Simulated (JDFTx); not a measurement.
# BaS: 7 runs along one coordinate

System: BaS (Fm-3m, 2 atoms in the cell).
Method: Kohn-Sham DFT of a periodic cell, LDA, PseudoDojo-SR-LDA-0.4.1-standard, no spin polarisation (JDFTx 1.7.0 (patched build)).

The 7 runs differ only in the geometry, by an even scaling of the cell at fixed fractional positions. The structure derives from an entry of the Crystallography Open Database.

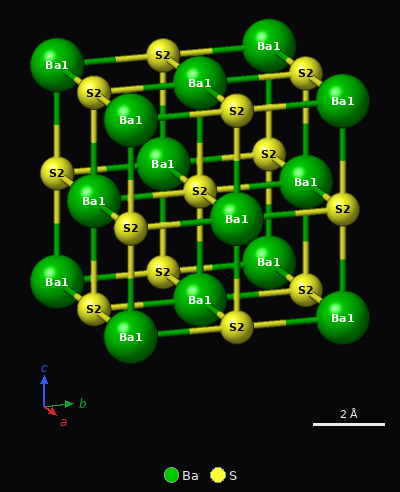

Figure 1. The structure of run 4 (ball-and-stick view of the cell 4 times as large as that of the calculation, set on its symmetry axes, seen slightly off an axis; atoms are numbered from 1 in the order of the input). An atom can appear more than once, as a periodic image.

## Input of run 4
```
lattice \
    0.0000000000     3.1937500000     3.1937500000 \
    3.1937500000     0.0000000000     3.1937500000 \
    3.1937500000     3.1937500000     0.0000000000
latt-scale 1.889726124626 1.889726124626 1.889726124626
coords-type Lattice
ion Ba     0.0000000000     0.0000000000     0.0000000000 1
ion S      0.5000000000     0.5000000000     0.5000000000 1

ion-species pseudo/Ba.upf
ion-species pseudo/S.upf
elec-cutoff 27 216
elec-ex-corr lda-PW
kpoint-folding 7 7 7
elec-smearing Fermi 0.0018374661
elec-n-bands 14
electronic-SCF nIterations 100 energyDiffThreshold 1e-09
electronic-minimize nIterations 30 energyDiffThreshold 1e-7
forces-output-coords Cartesian

dump-name run.$VAR
dump End Ecomponents EigStats BandEigs Kpoints Forces Stress
```

Command:
```bash
jdftx -c 1 -i BaS.in -o BaS.out
```

Lattice vectors (Å) and fractional positions of run 4:
```
   0.000000    3.193750    3.193750
   3.193750    0.000000    3.193750
   3.193750    3.193750    0.000000
Ba  0.000000  0.000000  0.000000
S   0.500000  0.500000  0.500000
```

Run 6 differs from it as follows:
```diff
-    0.0000000000     3.1937500000     3.1937500000 \
-    3.1937500000     0.0000000000     3.1937500000 \
-    3.1937500000     3.1937500000     0.0000000000
+    0.0000000000     3.2357778460     3.2357778460 \
+    3.2357778460     0.0000000000     3.2357778460 \
+    3.2357778460     3.2357778460     0.0000000000
```

## Results, with one run withheld

```tsv
run	volume per atom (Å³)	free energy per atom, from the lowest run given (meV)	pressure (GPa)	gap on the mesh (eV)
1	30.622	0.61	0.69	1.90
2	31.273	0.00	−0.38	1.94
3	31.925	3.53	−1.34	1.97
4	32.576	10.73	−2.20	2.01
5	33.228	21.22	−2.96	2.04
6	33.879	?	?	?
7	34.531	50.62	−4.23	2.09
```

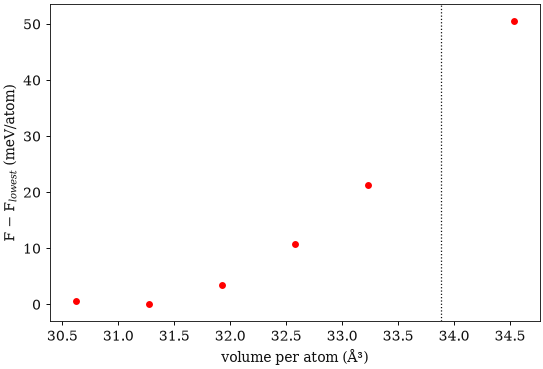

Figure 2. Free energy per atom of the runs given; the dotted line marks run 6.

Estimate the energy of run 6 from the others.

A cubic polynomial in V^(−2/3) (the Birch–Murnaghan form), fitted to the 6 runs given, misses them by under 0.01 meV per atom. With x = V^(−2/3) − 0.09856 Å⁻², it reads F = 7.4671 − 5724 x + 1.0493e+06 x² + 2.9115e+06 x³ (meV per atom). At run 6 it gives 34.61 meV per atom, and the run itself gives 34.62. The slope of the fit gives a pressure −dF/dV of −3.63 GPa there, and the run prints −3.63 GPa. The fit has its minimum at 31.036 Å³ per atom, where V d²F/dV² gives 50.5 GPa: the bulk modulus at this level, since symmetry fixes the shape and the positions. The gap on the mesh goes, without turning, from 1.90 eV in run 1 to 2.09 eV in run 7; run 6 has 2.07 eV. These are gaps of this functional on this mesh, which can miss the band edges; they aren't the measured gap.

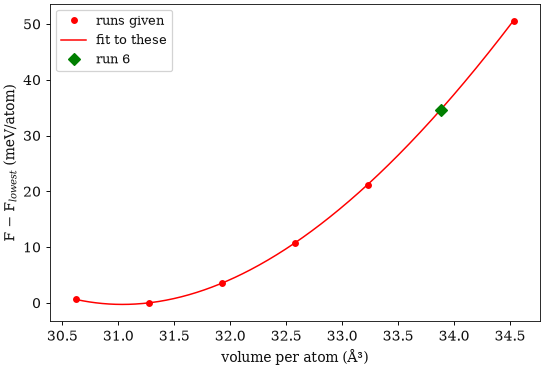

Figure 3. The fit and the withheld run.

## Some lines of the output (run 6)
```
[...]
unit cell volume = 457.259
     Etot =      -36.2876721918061023
        F =      -36.2876721918091505
	HOMO-LUMO gap: +0.075959
	Optical gap  : +0.081805 at state 14 ( [ +0.000000 +0.428571 +0.428571 ] spin 0 )
```

Cost: 7 timed runs behind this (LDA equation of state; inputs of 2 atoms) took 28 to 42 s of wall time each (median 29 s), on one thread of Intel Xeon Platinum 8488C (Sapphire Rapids). The hosts were shared with other jobs.
